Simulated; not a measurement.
System: Ru.

```yaml
crystal:
  lattice:
    - [3.76885, 0.00000, 0.00000]
    - [0.00000, 3.76885, 0.00000]
    - [0.00000, 0.00000, 3.76885]
  atoms:
    - { symbol: Ru, position: [0.00000, 0.50000, 0.50000] }
    - { symbol: Ru, position: [0.50000, 0.00000, 0.50000] }
    - { symbol: Ru, position: [0.50000, 0.50000, 0.00000] }
    - { symbol: Ru, position: [0.00000, 0.00000, 0.00000] }
```

Space group Fm-3m; computed without spin polarisation.

Theory: DFT PBEsol, scalar-relativistic, plane waves, PAW.

> Predict the valence pseudo-density and electron localisation function between the atoms.

Ru–Ru (2.66 Å): the density is about 0.41 e/Å³ at the midpoint; the ELF is about 0.30 at the midpoint.

> Does the calculation give a band gap?

It has no gap at the Fermi level in this calculation.

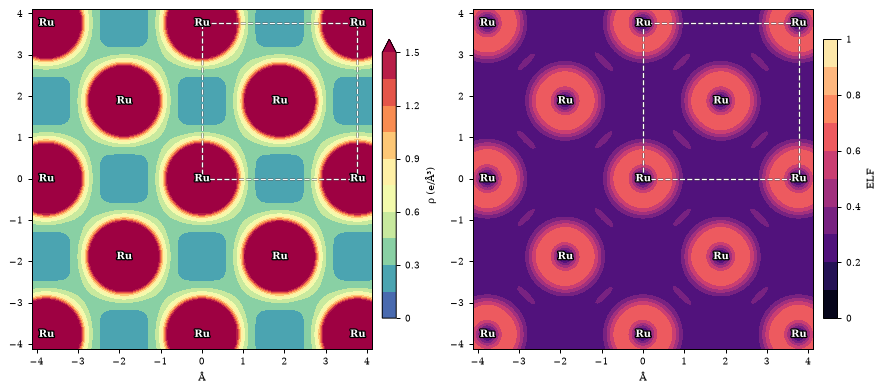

Computed valence pseudo-density and electron localisation function on the (010) plane of the conventional cell, in this order. 

Core electrons are frozen (PAW), and the valence fields are smoothed inside the atomic spheres.

Cost: a run of the PBEsol cell relaxation behind this took 11 s of wall time on one thread (processor not recorded). The program was a development build.
